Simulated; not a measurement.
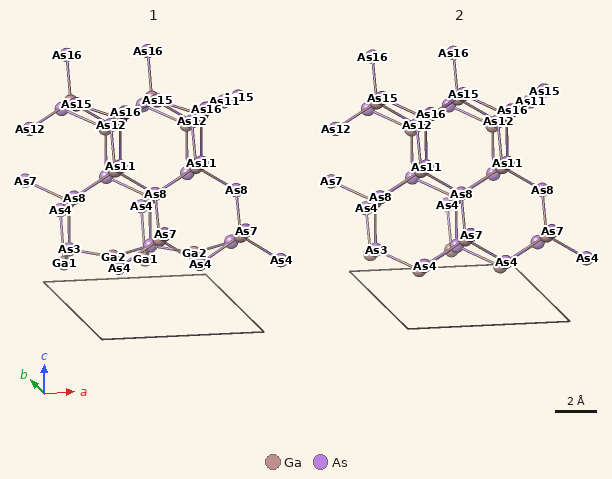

Two geometries of a slab of composition GaAs (cut from the P6_3mc phase), drawn at one scale. One is the start of a relaxation, the other its converged end. The picture is a ball-and-stick view of the 2 × 1 repeat of the cell, outlined in the plane, without the vacuum (origin shifted), seen from a free direction.

Theory: DFT PBEsol, scalar-relativistic, plane waves, PAW. Set-up: plane-wave cutoff 420 eV; k-point mesh 9 × 5 × 1; occupations gaussian; smearing width 0.05 eV; no spin polarisation; dipole correction; atoms relaxed in a fixed cell; force threshold 0.02 eV/Å; at most 60 steps.

Question: Which of the two is the end point?

Answer: Structure 1 is the relaxed one. Case: (1 0 1) slab, atoms relaxed. The slab is the (1 0 1) face of GaAs. After 7 geometry steps the energy has fallen by 0.888 eV per cell of the calculation. Largest force component: 0.92 eV/Å at the start, 0.0073 eV/Å at the end. The largest move relative to the layer's centre is that of a Ga atom, 0.67 Å at 7° to the normal (+c side). By element the largest moves are Ga 0.67 Å, As 0.30 Å. The lattice vectors keep their values. Near-neighbour distances that change, for instance: As–Ga 2.460 → 2.705 Å, As–Ga 2.448 → 2.660 Å, As–Ga 2.460 → 2.385 Å, As–Ga 2.448 → 2.505 Å. Bond angles that change, for instance: As–Ga–As 109.8° → 88.4°, Ga–As–Ga 109.2° → 90.2°, As–Ga–As 109.8° → 124.4°.

Time and hardware: the PBEsol relaxation behind this (16 atoms in its input) took 37 min (wall time) on 2 threads of Intel Xeon at 2.5 GHz (Skylake/Cascade Lake), with a peak memory of 2.6 GiB. Launch command: `dft run input.yaml --threads 2 --pin off --max-ram 5120MiB --backend cpu --events-out ev --progress --plain --runs-dir out`. The host was shared, so the time is rough. The program was a development build.
